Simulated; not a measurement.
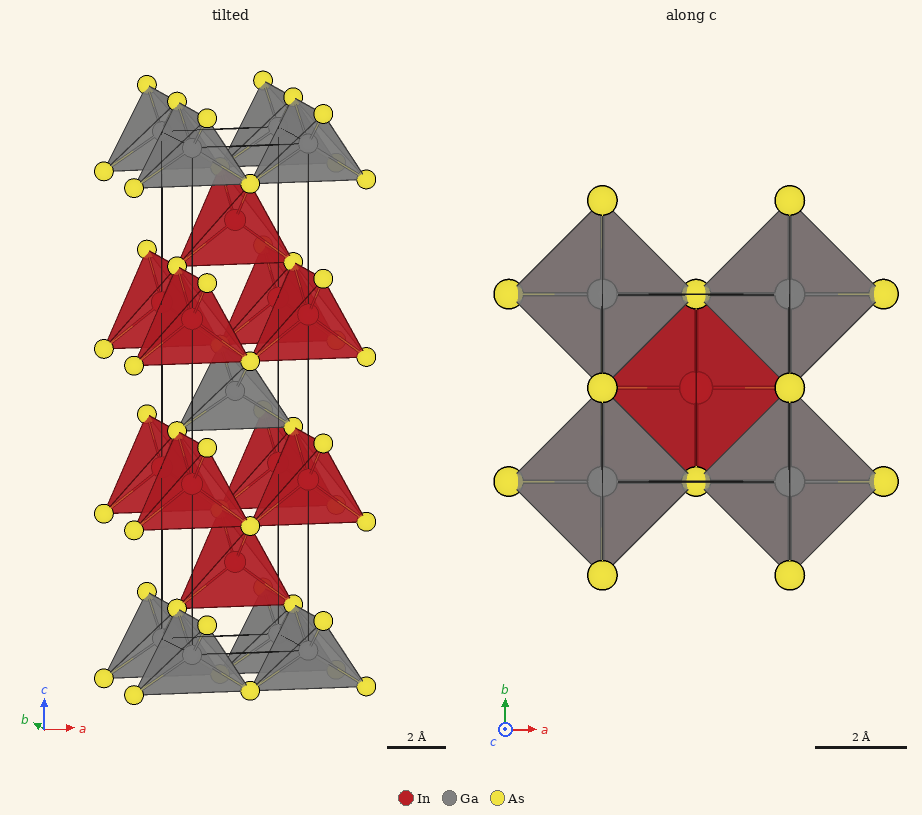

Shown here is a polyhedral view of the crystal, taken slightly off an axis and along the c axis. The conventional unit cell is drawn as a box. A few atoms beyond the faces are included. Cell: a = 4.154 Å, b = 4.154 Å, c = 17.736 Å, α = 90.00°, β = 90.00°, γ = 90.00°.

Characterise what is shown.

Formula: In₂GaAs₃. It is body-centred tetragonal, space group I-4m2 (No. 119). It has 12 atoms to the cell (4 In, 2 Ga, 6 As). The polyhedra are GaAs4 tetrahedra and InAs4 tetrahedra; they share corners. Each In atom has four As in a tetrahedral arrangement at about 2.6 Å around it. Each Ga atom is coordinated by four As in a tetrahedral arrangement at about 2.5 Å. As takes two kinds of site: 2d with four In in a tetrahedral arrangement at about 2.6 Å; 4f with two In and two Ga in a tetrahedral arrangement (about 2.6 Å to In, 2.5 Å to Ga). The bonds build a three-dimensional framework.

Provenance: a structure listed in the Materials Project. Relaxation method: DFT LDA, scalar-relativistic, plane waves, PAW.

The LDA cell relaxation behind this (6 atoms in its input) took 6.5 min (wall time) on one thread of Intel Xeon 6975P-C (Granite Rapids), with a peak memory of 1.2 GiB. The host was shared, so the time is rough. The program was a development build.
